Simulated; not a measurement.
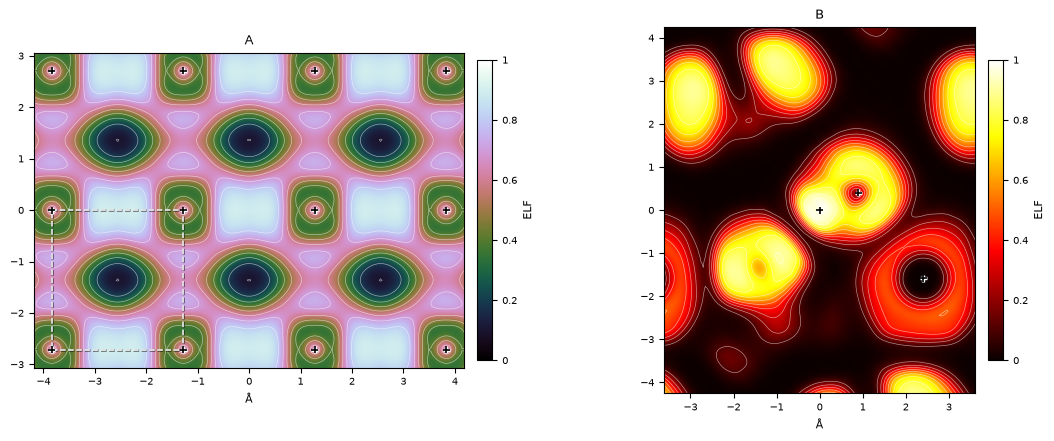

The electron localisation function of 2 systems, each on a plane through atoms (crosses mark nuclei in the plane).

Computed with Kohn-Sham DFT of a periodic cell, BLYP, built-in PAW.

System 1: Si, the (11̄0) plane of the conventional cell. Space group P6/mmm; a cell that goes back to a database of computed crystals (as listed there, or changed since), not necessarily the ambient phase.

```
Si
1.0
     2.71197    0.00000    0.00000
    -1.35598    2.34863    0.00000
     0.00000    0.00000    2.55852
Si
1
Cartesian
  0.0000 0.0000 0.0000
```

System 2: HPbNO₄, the (010) plane of the conventional cell. Space group P2₁; a generated structure, not necessarily the stable one.

```cif
data_structure
_symmetry_space_group_name_H-M 'P 1'
_symmetry_Int_Tables_number 1
_cell_length_a 6.5311
_cell_length_b 4.2504
_cell_length_c 8.4542
_cell_angle_alpha 89.996
_cell_angle_beta 112.582
_cell_angle_gamma 89.993
_cell_volume 216.69
loop_
_atom_site_label
_atom_site_type_symbol
_atom_site_fract_x
_atom_site_fract_y
_atom_site_fract_z
_atom_site_occupancy
H1 H 0.28606 0.10946 0.50442 1
H2 H 0.71394 0.60953 0.49558 1
Pb1 Pb 0.98208 0.62206 0.29360 1
Pb2 Pb 0.01792 0.12200 0.70641 1
N1 N 0.59686 0.35456 0.79897 1
N2 N 0.40309 0.85457 0.20100 1
O1 O 0.12305 0.10623 0.45216 1
O2 O 0.42106 0.44676 0.81287 1
O3 O 0.78476 0.44215 0.90336 1
O4 O 0.58653 0.16874 0.67517 1
O5 O 0.87695 0.60627 0.54785 1
O6 O 0.57886 0.94676 0.18707 1
O7 O 0.21517 0.94220 0.09662 1
O8 O 0.41347 0.66872 0.32482 1
```

Question: Match each panel to its system.

Answer: Panel A is system 1, Si: the plane holds Si. Si–Si (2.56 Å): the ELF peaks at about 0.90 between the atoms. Panel B is system 2, HPbNO₄: the plane holds H, Pb and O. O–H (0.98 Å): the ELF climbs to about 1 towards the hydrogen, as it does in any bond to H (a covalent bond by its length).

Time and hardware: of two timed runs behind this (BLYP cell relaxation), the shorter took 5 s of wall time and the longer 2.3 min, on 2 to 8 threads of Arm Neoverse V1. Launch command of the longer: `dft run input.yaml --threads 8 --pin off --max-ram 20480MiB --backend cpu --events-out ev --progress --plain --runs-dir out`. The hosts were shared, so the times are rough. The program was a development build.
